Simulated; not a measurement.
System: CuSbSe2.

Input file:

```
crystal:
  lattice:
    - [6.3251210746, 0.0, 0.0]
    - [0.0, 3.9720163789, 0.0]
    - [0.0, 0.0, 14.7102311578]
  atoms:
    - { symbol: Cu, position: [0.246020459, 0.75, 0.6710038951] }
    - { symbol: Cu, position: [0.753979541, 0.25, 0.3289961049] }
    - { symbol: Cu, position: [0.746020459, 0.75, 0.8289961049] }
    - { symbol: Cu, position: [0.253979541, 0.25, 0.1710038951] }
    - { symbol: Sb, position: [0.2811550044, 0.75, 0.4462518181] }
    - { symbol: Sb, position: [0.2188449956, 0.25, 0.9462518181] }
    - { symbol: Sb, position: [0.7811550044, 0.75, 0.0537481819] }
    - { symbol: Sb, position: [0.7188449956, 0.25, 0.5537481819] }
    - { symbol: Se, position: [0.8779666205, 0.25, 0.1749182141] }
    - { symbol: Se, position: [0.8773550672, 0.75, 0.4040719834] }
    - { symbol: Se, position: [0.1220333795, 0.75, 0.8250817859] }
    - { symbol: Se, position: [0.3779666205, 0.25, 0.3250817859] }
    - { symbol: Se, position: [0.3773550672, 0.75, 0.0959280166] }
    - { symbol: Se, position: [0.1226449328, 0.25, 0.5959280166] }
    - { symbol: Se, position: [0.6226449328, 0.25, 0.9040719834] }
    - { symbol: Se, position: [0.6220333795, 0.75, 0.6749182141] }
basis:
  ecutwfc: 420
kpoints:
  mp_grid: { grid: [6, 10, 4] }
hamiltonian:
  xc: pbe
  dispersion: d3bj
scf:
  occupations: { method: fixed }
output:
  forces: true
  stress: true
  eigenvalues: true
  write_density: true
  write_potential: true
  elf: true
  volumetric_format: npy
relax:
  adjacent_minimum: "off"
  f_tol: 0.001
  max_steps: 60
  cell: { stress_tol: 0.01 }
```

Command:

```sh
dft run input.yaml --threads 8 --pin off --max-ram 22528MiB --backend cpu --events-out ev --progress --plain --runs-dir out
```

Below, planes, directions and counts refer to the conventional cell (a = 6.33 Å, b = 3.97 Å, c = 14.71 Å, α = 90.00°, β = 90.00°, γ = 90.00°).

Space group Pnma; a cell that goes back to a database of computed crystals (as listed there, or changed since), not necessarily the ambient phase; computed without spin polarisation.

Level of theory: DFT PBE+D3(BJ), scalar-relativistic, plane waves, PAW.

Question: Predict the valence pseudo-density and electron localisation function between the atoms.

Answer: Cu–Se (2.38 Å): ρ at the midpoint is about 0.5 e/Å³; the ELF is about 0.50 at the midpoint.
Sb–Se (2.63 Å): the density is about 0.47 e/Å³ at the midpoint; the ELF is about 0.65 at the midpoint.

Question: Metal or insulator at this level of theory?

Answer: It is gapped, with a Kohn–Sham gap of 0.45 eV on the k-point mesh (the band edges may lie off the mesh, which would make the gap smaller).

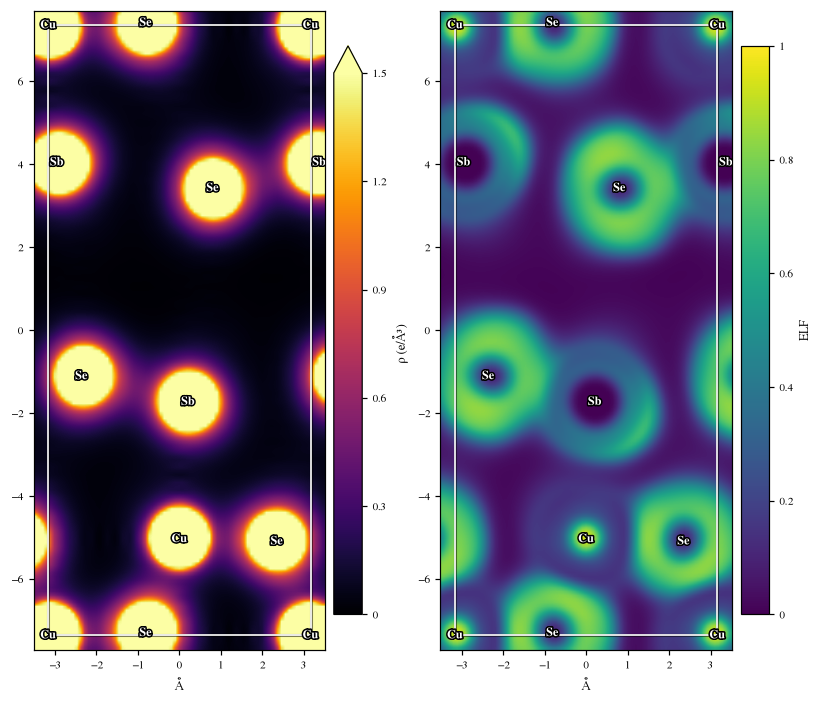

Computed valence pseudo-density and electron localisation function on the (010) plane of the conventional cell, in this order. 

The PBE+D3(BJ) cell relaxation behind this (16 atoms in its input) took 11 min (wall time) on 8 threads of Intel Xeon at 2.5 GHz (Skylake/Cascade Lake), with a peak memory of 4.2 GiB. The host was shared, so the time is rough. The program was a development build.
